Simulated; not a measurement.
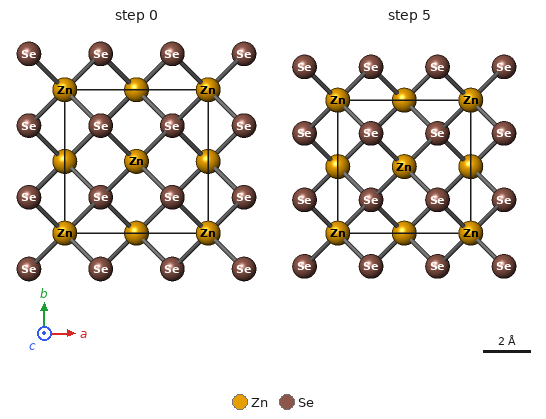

The structure of solid ZnSe (a generated structure, set up in F-43m) before (left) and after (right) a relaxation, at one scale.

Style: ball-and-stick. Shown: the conventional cell (4 times the calculation's cell), along the c axis. Lengths and directions refer to the drawn axes.

Case: Hg → Zn, Te → Se on all its sites, cell and atoms relaxed.

The calculation used an electronic-structure code, DFT PBE, scalar-relativistic, plane waves, PAW. Set-up: plane-wave cutoff 420 eV; k-point mesh 10 × 10 × 10; occupations gaussian; smearing width 0.02 eV; no spin polarisation; cell and atoms relaxed; force threshold 0.01 eV/Å; at most 60 steps.

### What changed between the two?

No atom moves by more than 0.005 Å relative to the cell. The volume changes by −20.2 %, with a = b = c 6.183 → 5.734 Å (−7.3 %). Near-neighbour distances that change, for instance: Se–Zn 2.677 → 2.483 Å. The space group stays F-43m (No. 216). After 4 accepted moves (5 points after the start) the energy has fallen by 176 meV per atom. All forces vanish by symmetry, so only the cell relaxes. Pressure: −7.65 GPa at the start and −0.03 GPa at the end. The SCF was repeated once at an unchanged geometry on a basis and grid sized afresh for the cell, which shifted the energy by 1.2 meV per atom at most. The run took of the order of 50 core-seconds on a shared host.
